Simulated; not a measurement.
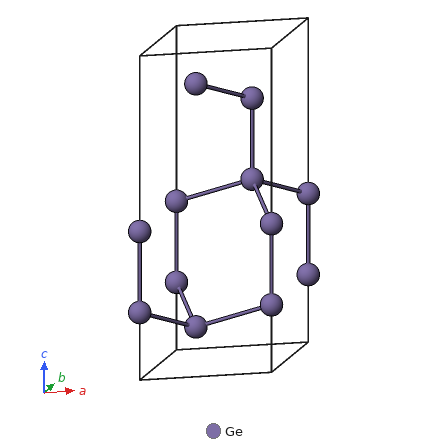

System: Ge, space group Fd-3m (No. 227). The picture shows the cell.

The given structure:
```xyz
6
Lattice="2.8805 -2.8805 0.0000 2.8805 0.0000 -2.8805 5.7611 5.7611 5.7611" Properties=species:S:1:pos:R:3 pbc="T T T"
Ge    6.9611    1.2000    1.2000
Ge    4.0806   -1.6805    1.2000
Ge    6.9611    4.0806    4.0806
Ge    8.4014    2.6403    2.6403
Ge    8.4014   -0.2402   -0.2402
Ge    2.6403   -0.2402   -0.2402
```

Calculation: rigid opening of a crystal across a plane by lengthening cell vector c along the normal, one cut a cell, unrelaxed, by plane-wave density functional theory with PAW datasets, free energies less that of the undisturbed cell; scalar-relativistic. Level: PBE, no spin polarisation.

- wave cutoff: 420 eV
- k mesh: 17×17×6
- occupations: Gaussian
- smearing width: 0.15 eV
- k shift: (0, 0, 0) (mesh steps)
- start: relaxed
- height of the cut: 0 (fraction of cell vector c)

Predict the separation energy and traction against opening. The opening takes the values 0.0, 0.5, 1.0, 2.0, 3.0, 6.0 Å.

The energy levels off at about 1970 mJ/m², the work of separating the two rigid halves, or 987 mJ/m² for each new face on average. The separation energy rises from 0.0 mJ/m² at opening 0.0 Å to 1973.4 mJ/m² at 6.0 Å. The traction goes from −0.01 GPa at opening 0.0 Å to 0.00 GPa at 6.0 Å, not monotonically, with a high of 13.74 GPa at 0.5 Å. The greatest sampled traction is 13.7 GPa.

| opening (Å) | separation energy (mJ/m²) | traction (GPa) |
| --- | --- | --- |
| 0.0 | 0.0 | −0.01 |
| 0.5 | 478.5 | 13.74 |
| 1.0 | 1126.6 | 11.29 |
| 2.0 | 1816.7 | 3.09 |
| 3.0 | 1952.3 | 0.41 |
| 6.0 | 1973.4 | 0.00 |

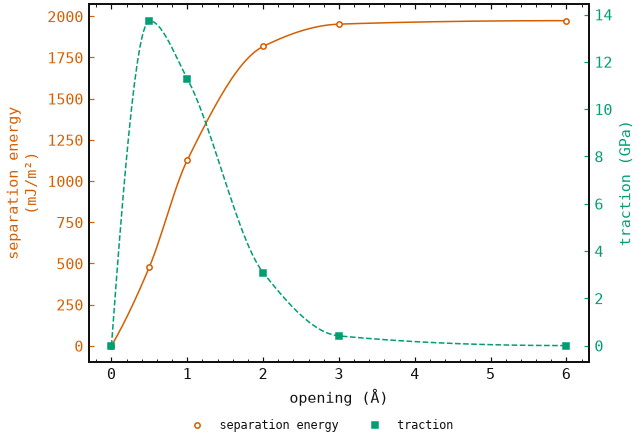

Timing: 6 of the runs behind this (PBE single point; inputs of 6 atoms) took 65 s to 1.8 min of wall time each (median 88 s), on 2 threads of Intel Xeon at 2.5 GHz (Skylake/Cascade Lake). Launch command: `dft run input.yaml --threads 2 --pin off --max-ram 5120MiB --backend cpu --events-out ev --progress --plain --runs-dir out`. The hosts were shared, and the program was a development build.
